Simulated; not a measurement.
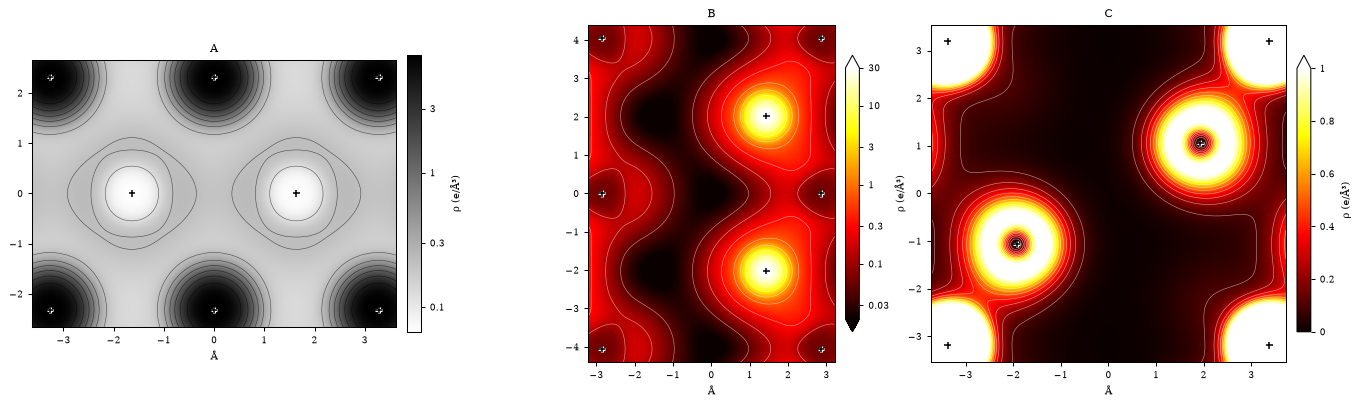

The valence electron density of 3 systems, each on a plane through atoms (crosses mark nuclei in the plane).

All numbers below come from DFT PBE, scalar-relativistic, plane waves, PAW.

System 1: AlAs, the (011) plane of the conventional cell. Space group F-43m.

```xyz
8
Lattice="5.7276 0.0000 0.0000 0.0000 0.0000 -5.7276 0.0000 5.7276 0.0000" Properties=species:S:1:pos:R:3 pbc="T T T"
Al    2.8638    0.0000   -2.8638
Al    0.0000    2.8638   -2.8638
Al    0.0000    0.0000    0.0000
Al    2.8638    2.8638    0.0000
As    4.2957    1.4319   -4.2957
As    1.4319    4.2957   -4.2957
As    1.4319    1.4319   -1.4319
As    4.2957    4.2957   -1.4319
```

System 2: ZrS2, the (110) plane of the conventional cell. Space group P-3m1; a cell that goes back to a database of computed crystals (as listed there, or changed since), not necessarily the ambient phase.

```cif
data_structure
_symmetry_space_group_name_H-M 'P 1'
_symmetry_Int_Tables_number 1
_cell_length_a 3.6852
_cell_length_b 3.6852
_cell_length_c 6.7579
_cell_angle_alpha 90.000
_cell_angle_beta 90.000
_cell_angle_gamma 120.000
_cell_volume 79.48
loop_
_atom_site_label
_atom_site_type_symbol
_atom_site_fract_x
_atom_site_fract_y
_atom_site_fract_z
_atom_site_occupancy
Zr1 Zr 0.00000 0.00000 0.00000 1
S1 S 0.66667 0.33333 0.78568 1
S2 S 0.33333 0.66667 0.21432 1
```

System 3: ScAl, the (101) plane of the conventional cell. Space group Pm-3m; a structure from a database of computed crystals, not necessarily the ambient phase; changed on purpose from its base cell (volume × 0.91); computed pressure about 9 GPa in this cell.

```cif
data_structure
_symmetry_space_group_name_H-M 'P 1'
_symmetry_Int_Tables_number 1
_cell_length_a 3.2745
_cell_length_b 3.2745
_cell_length_c 3.2745
_cell_angle_alpha 90.000
_cell_angle_beta 90.000
_cell_angle_gamma 90.000
_cell_volume 35.11
loop_
_atom_site_label
_atom_site_type_symbol
_atom_site_fract_x
_atom_site_fract_y
_atom_site_fract_z
_atom_site_occupancy
Sc1 Sc 0.50000 0.50000 0.50000 1
Al1 Al 0.00000 0.00000 0.00000 1
```

Q: Which map belongs to which system?

A: Panel A is system 3, ScAl: the plane holds Sc and Al. Sc–Al (2.84 Å): the density is about 0.18 e/Å³ at the midpoint. Panel B is system 1, AlAs: the plane holds Al and As. Al–As (2.48 Å): the density is about 0.46 e/Å³ at the midpoint. Panel C is system 2, ZrS2: the plane holds Zr and S. Zr–S (2.57 Å): the density is about 0.43 e/Å³ at the midpoint.

Wall times: PBE single point (2 atoms), 2.5 s on one thread; PBE cell relaxation (2 runs, 2 to 3 atoms), 1.4 to 9 s each on 1 to 4 threads. They ran on various Arm Neoverse and Intel Xeon processors. Launch command of the longest: `dft run input.yaml --threads 1 --pin off --max-ram 2560MiB --backend cpu --events-out ev --progress --plain --runs-dir out`. Each time covers all that its run computed. The hosts were shared with other jobs. The program was a development build.
